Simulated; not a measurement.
A periodic structure is given below.

```
Pt W
1.0
     2.77273    0.00000    0.00000
     0.00000    3.96441    0.00000
     0.00000    0.00000    8.30653
Pt W
4 2
Direct
  0.00000 0.00000 0.66322
  0.50000 0.50000 0.83678
  0.50000 0.50000 0.16322
  0.00000 0.00000 0.33678
  0.00000 0.00000 0.00000
  0.50000 0.50000 0.50000
```

> Give a crystallographic description of this input.

Formula: Pt2W. The structure has Immm (No. 71) symmetry and a body-centred orthorhombic lattice. One cell contains 4 Pt, 2 W, 6 atoms in all. Each Pt atom is coordinated by seven Pt and five W in a cuboctahedral arrangement (2.71 to 2.82 Å to Pt, 2.77 to 2.80 Å to W). Around each W lie ten Pt and two W in a cuboctahedral arrangement (2.77 to 2.80 Å to Pt, 2.77 Å to W). The bonds build a three-dimensional framework.

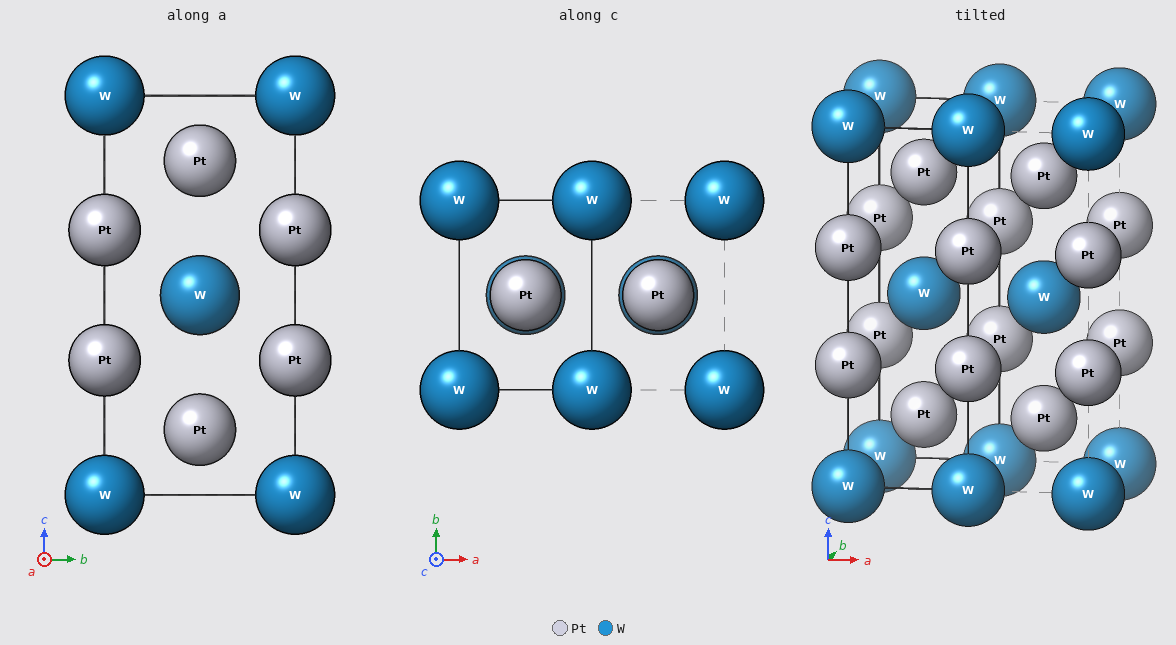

We look at a spheres-only model of the crystal along the a axis, along the c axis and slightly off an axis. Shown are 2×1×1 repeats of the conventional unit cell, one of them outlined in solid lines.

The cell started as a structure listed in the Materials Project. Earlier steps of the study may have refined or changed the cell and positions. It was set up as input for a calculation with the program.

The PBE single point behind this (3 atoms in its input) lasted 0.03 s of wall time on one thread (processor not recorded). The command was `dft run input.yaml --threads 1 --pin off --max-ram 1331MiB --backend cpu --events-out ev --progress --plain --runs-dir out`. The program was a development build.
